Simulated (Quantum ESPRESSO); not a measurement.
# Run report: Bi2Te3, band-structure run (part 3 of 3)

Continued. System: Bi2Te3 (R-3m, 5 atoms in the cell). Method: Kohn-Sham DFT of a periodic cell, PBEsol, PseudoDojo 0.4.1 SR PBEsol standard, no spin polarisation (Quantum ESPRESSO 7.5); cutoff 1088.45 eV, 7×7×7 k-mesh, fermi-dirac of 0.05 eV. The structure derives from an entry of the Crystallography Open Database.

Geometry of the input (Å; fractional positions):
```
2.1930  1.2661  10.1657
-2.1930  1.2661  10.1657
0.0000  -2.5323  10.1657
Bi 0.6000  0.6000  0.6000
Bi 0.4000  0.4000  0.4000
Te 0.7905  0.7905  0.7905
Te 0.2095  0.2095  0.2095
Te 0.0000  0.0000  0.0000
```

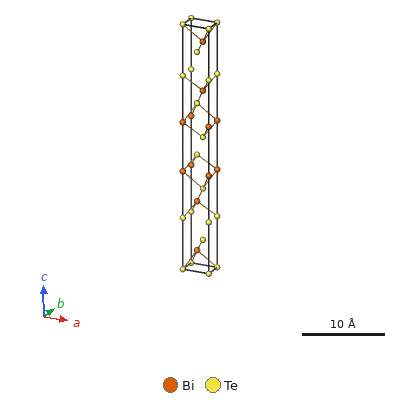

**Figure 1.** The structure as given in the input (ball-and-stick view of the cell 3 times as large as that of the calculation, set on its symmetry axes, seen slightly off an axis).

**Log, continued**
```
   -27.2857 -27.2851 -27.2807 -27.2799 -27.2791 -27.2788 -27.2783 -27.2779
   -27.2766 -27.2765 -27.1404 -27.1343 -27.1342 -27.1042 -27.1038 -13.7233
   -13.7218 -13.7151 -13.7146 -13.7078 -13.7073 -13.7048 -13.7043 -13.7026
   -13.7012  -3.3860  -2.9525  -1.5005  -0.2995   0.5195   5.4176   5.7779
     6.3005   6.8569   6.9745   7.4943   8.1465   8.4681   8.5854  10.5383
    10.9091  11.2089  11.7060  12.5333  12.5577  13.7849  13.8342  15.0428
    15.1959  16.6565  17.1489

          k =-0.1379 0.7165 0.0000 ( 13799 PWs)   bands (ev):

   -27.2856 -27.2843 -27.2812 -27.2798 -27.2793 -27.2785 -27.2780 -27.2779
   -27.2766 -27.2764 -27.1402 -27.1344 -27.1342 -27.1041 -27.1034 -13.7263
   -13.7243 -13.7146 -13.7126 -13.7094 -13.7078 -13.7036 -13.7025 -13.6994
   -13.6981  -2.7149  -2.4551  -1.2461  -0.8063  -0.2301   4.9367   5.1774
     5.4186   5.8741   6.9972   7.4364   7.5467   8.1249   8.5791  10.4133
    11.1058  11.5475  12.0490  12.3977  13.4560  13.8453  13.9826  14.8621
    16.3759  17.8044  18.1829

          k =-0.1379 0.5573 0.0198 ( 13818 PWs)   bands (ev):

   -27.2856 -27.2837 -27.2817 -27.2801 -27.2787 -27.2786 -27.2782 -27.2774
   -27.2769 -27.2764 -27.1401 -27.1345 -27.1343 -27.1041 -27.1032 -13.7279
   -13.7255 -13.7149 -13.7118 -13.7101 -13.7083 -13.7014 -13.7006 -13.6987
   -13.6974  -2.0579  -2.0415  -1.5920  -1.0403  -0.6584   4.3128   5.3872
     5.4724   5.7401   6.5686   6.8121   7.6170   8.0017   8.3882  10.6663
    11.1950  11.3368  12.3449  12.7813  13.0928  13.6164  14.3654  16.5307
    17.0816  17.5241  17.6425

          k =-0.1379 0.3980 0.0397 ( 13817 PWs)   bands (ev):

   -27.2856 -27.2843 -27.2812 -27.2798 -27.2793 -27.2785 -27.2780 -27.2779
   -27.2766 -27.2764 -27.1402 -27.1344 -27.1342 -27.1041 -27.1034 -13.7263
   -13.7243 -13.7146 -13.7125 -13.7094 -13.7078 -13.7036 -13.7025 -13.6995
   -13.6981  -2.7972  -2.2818  -1.4816  -0.5860  -0.3057   4.5338   5.5606
     5.8760   6.2439   6.5143   6.7379   7.2941   8.6224   8.7258  10.3904
    10.6879  11.9914  12.3510  12.7481  12.9526  13.3089  14.8075  15.4193
    16.0828  16.3943  17.4736

          k =-0.2758-0.1592 0.1388 ( 13805 PWs)   bands (ev):

   -27.2856 -27.2850 -27.2809 -27.2795 -27.2795 -27.2786 -27.2782 -27.2780
   -27.2766 -27.2765 -27.1403 -27.1344 -27.1342 -27.1043 -27.1036 -13.7258
   -13.7235 -13.7141 -13.7122 -13.7095 -13.7075 -13.7037 -13.7022 -13.7021
   -13.7008  -3.2103  -2.8233  -1.4632  -0.3027   0.2214   4.8265   5.9689
     6.4277   6.7346   7.0816   7.3119   7.6652   8.1320   8.2491  10.8206
    10.9900  11.7297  11.8971  12.1180  12.7446  13.0656  14.4332  15.5168
    16.1373  16.4326  16.9793

          k =-0.2758 0.7961 0.0198 ( 13807 PWs)   bands (ev):

   -27.2856 -27.2843 -27.2812 -27.2798 -27.2793 -27.2785 -27.2780 -27.2779
   -27.2766 -27.2764 -27.1402 -27.1344 -27.1342 -27.1041 -27.1034 -13.7263
   -13.7243 -13.7146 -13.7125 -13.7094 -13.7078 -13.7036 -13.7025 -13.6994
   -13.6981  -2.7247  -2.4292  -1.3611  -0.5951  -0.3410   4.6662   5.3673
     5.7607   6.0366   6.4906   6.8358   8.0155   8.3714   8.8185  10.3826
    10.8397  11.0240  12.4095  12.8540  13.2179  13.5100  14.5220  15.2773
    15.8043  16.8583  17.5867

          k =-0.2758 0.6369 0.0397 ( 13819 PWs)   bands (ev):

   -27.2858 -27.2832 -27.2819 -27.2797 -27.2790 -27.2787 -27.2783 -27.2773
   -27.2769 -27.2763 -27.1400 -27.1344 -27.1343 -27.1038 -27.1034 -13.7237
   -13.7231 -13.7180 -13.7146 -13.7067 -13.7065 -13.7036 -13.7035 -13.6988
   -13.6979  -2.0059  -1.8791  -1.2615  -1.1959  -1.0138   4.8509   5.0484
     5.2684   5.4770   5.6190   7.0035   7.7325   8.5082   8.7215  10.4012
    10.5786  11.6457  12.5091  13.6651  13.7705  14.3480  14.6261  15.1049
    16.4618  16.8136  16.9568

          k =-0.2758 0.4777 0.0595 ( 13830 PWs)   bands (ev):

   -27.2858 -27.2832 -27.2819 -27.2797 -27.2790 -27.2787 -27.2783 -27.2773
   -27.2769 -27.2763 -27.1400 -27.1344 -27.1343 -27.1038 -27.1034 -13.7237
   -13.7230 -13.7179 -13.7146 -13.7067 -13.7065 -13.7036 -13.7034 -13.6988
   -13.6978  -2.0584  -1.8019  -1.3233  -1.1239  -1.0480   4.6215   4.7150
     5.4639   5.9772   6.3359   6.5111   7.5310   7.7846   8.6559  10.7273
    11.4779  11.6507  12.9191  13.0819  13.1696  14.3566  14.7025  15.1200
    16.0167  16.7192  17.4374

          k = 0.5515 0.3184-0.0992 ( 13813 PWs)   bands (ev):

   -27.2855 -27.2843 -27.2814 -27.2802 -27.2788 -27.2784 -27.2780 -27.2777
   -27.2767 -27.2765 -27.1401 -27.1345 -27.1342 -27.1042 -27.1032 -13.7296
   -13.7270 -13.7131 -13.7113 -13.7102 -13.7093 -13.7008 -13.6998 -13.6991
   -13.6975  -2.4755  -2.2133  -1.5788  -0.7761  -0.3966   4.5683   5.0288
     5.6493   6.0753   6.9894   7.0447   7.9409   7.9778   8.4537  10.2586
    10.7949  11.1727  11.9708  12.3288  12.6653  14.2909  14.4042  16.1860
    17.2349  17.7756  18.0871

          k = 0.5515 0.1592-0.0793 ( 13818 PWs)   bands (ev):

   -27.2856 -27.2837 -27.2817 -27.2801 -27.2787 -27.2786 -27.2782 -27.2774
   -27.2769 -27.2764 -27.1401 -27.1345 -27.1343 -27.1041 -27.1032 -13.7279
   -13.7255 -13.7149 -13.7118 -13.7101 -13.7083 -13.7014 -13.7006 -13.6987
   -13.6974  -2.0618  -2.0471  -1.5317  -1.1446  -0.6055   4.4884   5.2677
     5.5112   5.6773   6.2178   6.5113   8.1516   8.4390   8.7201  10.3407
    10.5880  10.8673  12.4636  12.9355  13.1774  14.0798  14.8872  16.1138
    16.9969  17.2721  17.4897

          k = 0.4137 0.2388-0.0595 ( 13813 PWs)   bands (ev):

   -27.2855 -27.2843 -27.2814 -27.2802 -27.2788 -27.2784 -27.2780 -27.2777
   -27.2767 -27.2765 -27.1401 -27.1345 -27.1342 -27.1042 -27.1032 -13.7296
   -13.7270 -13.7131 -13.7113 -13.7102 -13.7093 -13.7008 -13.6998 -13.6991
   -13.6975  -2.5210  -2.1560  -1.4964  -0.9987  -0.2603   4.2289   5.5240
     5.8600   6.0904   6.9359   7.0100   7.5117   8.0184   8.0360  10.6983
    11.1291  11.3698  11.9747  12.3354  12.6515  13.5180  14.7629  15.7190
    17.3937  17.8725  18.1439

          k =-0.0000 0.0000 0.1190 ( 13804 PWs)   bands (ev):

   -27.2858 -27.2858 -27.2806 -27.2806 -27.2798 -27.2779 -27.2779 -27.2779
   -27.2769 -27.2769 -27.1407 -27.1341 -27.1341 -27.1043 -27.1043 -13.7200
   -13.7200 -13.7183 -13.7183 -13.7077 -13.7065 -13.7051 -13.7051 -13.7037
   -13.7037  -3.9028  -3.4287  -1.7635  -0.1297   1.3435   6.6935   7.5741
     7.5741   7.6534   7.8706   7.8706   8.3764   8.3764   9.0597  10.0138
    10.2788  10.2788  11.1990  11.2607  11.2607  14.0845  14.8561  15.0252
    15.0252  16.3203  16.3206

          k =-0.0000-0.1592 0.1388 ( 13796 PWs)   bands (ev):

   -27.2857 -27.2856 -27.2806 -27.2803 -27.2795 -27.2785 -27.2781 -27.2779
   -27.2768 -27.2767 -27.1406 -27.1342 -27.1341 -27.1043 -27.1041 -13.7215
   -13.7197 -13.7178 -13.7161 -13.7071 -13.7060 -13.7052 -13.7052 -13.7043
   -13.7034  -3.7053  -3.3090  -1.5912  -0.2748   1.1133   6.0962   6.4993
     7.2084   7.2408   7.4220   7.8448   8.1598   8.5726   8.9726  10.2111
    10.5188  11.1129  11.4249  11.5199  11.8835  13.7703  14.7386  14.8210
    15.4171  15.6062  16.0164

          k =-0.0000 0.7961 0.0198 ( 13816 PWs)   bands (ev):

   -27.2856 -27.2850 -27.2809 -27.2795 -27.2795 -27.2786 -27.2782 -27.2780
   -27.2766 -27.2765 -27.1403 -27.1344 -27.1342 -27.1043 -27.1036 -13.7258
   -13.7235 -13.7141 -13.7122 -13.7096 -13.7075 -13.7037 -13.7023 -13.7021
   -13.7008  -3.1736  -2.8922  -1.3098  -0.5705   0.3755   5.0744   5.6945
     6.4236   6.5799   6.6847   6.9281   8.5114   8.5597   8.9681  10.1012
    10.4986  10.7280  12.1484  12.4600  13.1731  13.3967  14.1710  15.4387
    16.0345  16.6191  16.8360

          k =-0.0000 0.6369 0.0397 ( 13819 PWs)   bands (ev):

   -27.2855 -27.2843 -27.2814 -27.2802 -27.2788 -27.2784 -27.2780 -27.2777
   -27.2767 -27.2765 -27.1401 -27.1345 -27.1342 -27.1042 -27.1032 -13.7296
   -13.7270 -13.7131 -13.7114 -13.7102 -13.7093 -13.7008 -13.6998 -13.6991
   -13.6975  -2.4402  -2.2745  -1.5495  -0.7047  -0.4786   4.5234   5.1170
     5.7986   6.1435   6.6277   6.7793   8.2360   8.2757   8.4046  10.4117
    10.5037  10.7768  12.0345  12.6859  12.7958  14.0944  14.2008  16.9036
    17.2452  17.8847  17.9178

          k =-0.1379-0.0796 0.1586 ( 13790 PWs)   bands (ev):

   -27.2857 -27.2856 -27.2806 -27.2803 -27.2795 -27.2785 -27.2781 -27.2779
   -27.2768 -27.2766 -27.1406 -27.1342 -27.1341 -27.1043 -27.1041 -13.7215
   -13.7196 -13.7178 -13.7161 -13.7071 -13.7060 -13.7052 -13.7052 -13.7043
   -13.7034  -3.6856  -3.3428  -1.5452  -0.3214   1.1212   6.1515   6.7149
     7.0425   7.1312   7.4198   7.5265   8.5871   8.5890   9.0897   9.9786
    10.2790  10.7023  11.6675  11.8057  12.2042  14.1035  14.3695  14.6982
    15.2937  15.9019  16.3144

          k =-0.1379 0.8757 0.0397 ( 13808 PWs)   bands (ev):

   -27.2857 -27.2851 -27.2807 -27.2799 -27.2791 -27.2788 -27.2783 -27.2779
   -27.2766 -27.2765 -27.1404 -27.1343 -27.1342 -27.1042 -27.1038 -13.7233
   -13.7218 -13.7151 -13.7146 -13.7078 -13.7073 -13.7048 -13.7043 -13.7026
   -13.7012  -3.3278  -3.0538  -1.3540  -0.4688   0.5846   5.3426   5.7161
     6.3887   7.0432   7.2091   7.5748   7.9476   8.1695   8.3278  10.7903
    11.3232  11.4440  11.5609  12.2469  12.3212  13.9156  14.0686  14.5739
    14.8522  16.6317  17.2911

          k =-0.1379 0.7165 0.0595 ( 13796 PWs)   bands (ev):

   -27.2856 -27.2843 -27.2812 -27.2798 -27.2793 -27.2785 -27.2780 -27.2779
   -27.2766 -27.2764 -27.1402 -27.1344 -27.1342 -27.1041 -27.1034 -13.7263
   -13.7243 -13.7146 -13.7126 -13.7094 -13.7078 -13.7036 -13.7025 -13.6994
   -13.6981  -2.6879  -2.4903  -1.2726  -0.7254  -0.2754   4.8576   5.2149
     5.4918   5.9401   6.7564   7.1327   7.8809   8.4107   8.6097  10.3714
    10.8231  11.3234  12.2434  12.5750  13.3291  13.8124  14.1475  15.0283
    16.0132  17.6307  17.8722

          k = 0.6894 0.3980-0.0793 ( 13807 PWs)   bands (ev):

   -27.2856 -27.2850 -27.2809 -27.2796 -27.2795 -27.2786 -27.2782 -27.2780
   -27.2766 -27.2765 -27.1403 -27.1344 -27.1342 -27.1043 -27.1036 -13.7257
   -13.7235 -13.7141 -13.7122 -13.7095 -13.7075 -13.7037 -13.7022 -13.7021
   -13.7008  -3.1585  -2.9119  -1.3304  -0.4956   0.3191   4.9058   5.9284
     6.4844   6.5070   6.8611   7.1205   8.0358   8.3620   8.6389  10.4764
    10.6947  11.1876  12.0597  12.3648  13.1052  13.2065  14.1483  15.6496
    15.8229  16.5902  16.8788

          k =-0.0000 0.0000 0.1785 ( 13830 PWs)   bands (ev):

   -27.2858 -27.2858 -27.2806 -27.2806 -27.2798 -27.2779 -27.2779 -27.2779
   -27.2769 -27.2769 -27.1407 -27.1341 -27.1341 -27.1043 -27.1043 -13.7200
   -13.7200 -13.7183 -13.7183 -13.7077 -13.7066 -13.7051 -13.7051 -13.7037
   -13.7037  -3.8400  -3.5402  -1.5819  -0.3832   1.4920   6.5760   7.5531
     7.5531   7.7806   7.9673   7.9673   8.2636   8.2636   8.9438  10.1811
    10.4764  10.4764  11.0663  11.0663  11.0936  14.0204  14.9362  14.9362
    15.1119  15.9753  16.5813

          k =-0.0000 0.9553 0.0595 ( 13814 PWs)   bands (ev):

   -27.2857 -27.2856 -27.2806 -27.2803 -27.2795 -27.2785 -27.2781 -27.2779
   -27.2768 -27.2766 -27.1406 -27.1342 -27.1341 -27.1043 -27.1041 -13.7215
   -13.7196 -13.7178 -13.7161 -13.7071 -13.7060 -13.7052 -13.7052 -13.7043
   -13.7034  -3.6550  -3.3913  -1.4666  -0.4263   1.1738   6.1022   6.6327
     7.1577   7.2193   7.3933   7.5880   8.3005   8.6418   9.1662   9.9722
    10.3247  10.9286  11.6082  11.7062  12.0610  13.9780  14.5457  14.7656
    15.4192  15.4489  16.4104

     the Fermi energy is     9.5074 ev

!    total energy              =    -955.87083999 Ry
     estimated scf accuracy    <          7.6E-11 Ry
     smearing contrib. (-TS)   =      -0.00001768 Ry
     internal energy E=F+TS    =    -955.87082231 Ry

     The total energy is F=E-TS. E is the sum of the following terms:
     one-electron contribution =    -391.84633357 Ry
     hartree contribution      =     229.77572425 Ry
     xc contribution           =    -232.12183297 Ry
     ewald contribution        =    -561.67838001 Ry

     convergence has been achieved in  10 iterations

     Forces acting on atoms (cartesian axes, Ry/au):

     atom    1 type  1   force =    -0.00000000    0.00000000   -0.00120688
     atom    2 type  1   force =    -0.00000000    0.00000000    0.00120688
     atom    3 type  2   force =     0.00000000    0.00000000   -0.00354382
     atom    4 type  2   force =    -0.00000000   -0.00000000    0.00354382
     atom    5 type  2   force =    -0.00000000    0.00000000    0.00000000

     Total force =     0.005294     Total SCF correction =     0.000044

     Computing stress (Cartesian axis) and pressure

          total   stress  (Ry/bohr**3)                   (kbar)     P=       -5.28
  -0.00002813   0.00000000   0.00000000           -4.14        0.00        0.00
  -0.00000000  -0.00002813  -0.00000000           -0.00       -4.14       -0.00
   0.00000000  -0.00000000  -0.00005137            0.00       -0.00       -7.56

=------------------------------------------------------------------------------=
   JOB DONE.
=------------------------------------------------------------------------------=
```

**Results in brief**

| quantity | value |
| --- | --- |
| outcome | converged |
| space group (tolerance 0.01 Å) | R-3m (166) |
| electrons treated | 78 |
| free energy | −13005.2853 eV |
| Fermi energy of the self-consistent step | 9.507 eV |
| gap on the k-point mesh | 0.23 eV |
| gap on the band path | 0.23 eV |
| pressure | −0.53 GPa |
| largest force (length of the vector) | 0.091 eV/Å |
| hardware | 2 threads of Intel Xeon (Granite Rapids), 32 GiB of memory available, shared host |
| wall time | 34 min (CPU time 68 min) |
| peak memory | 1.3 GiB |

Further notes kept with the run: eigenvalues not converged. Spin–orbit coupling is left out, which matters for Bi.
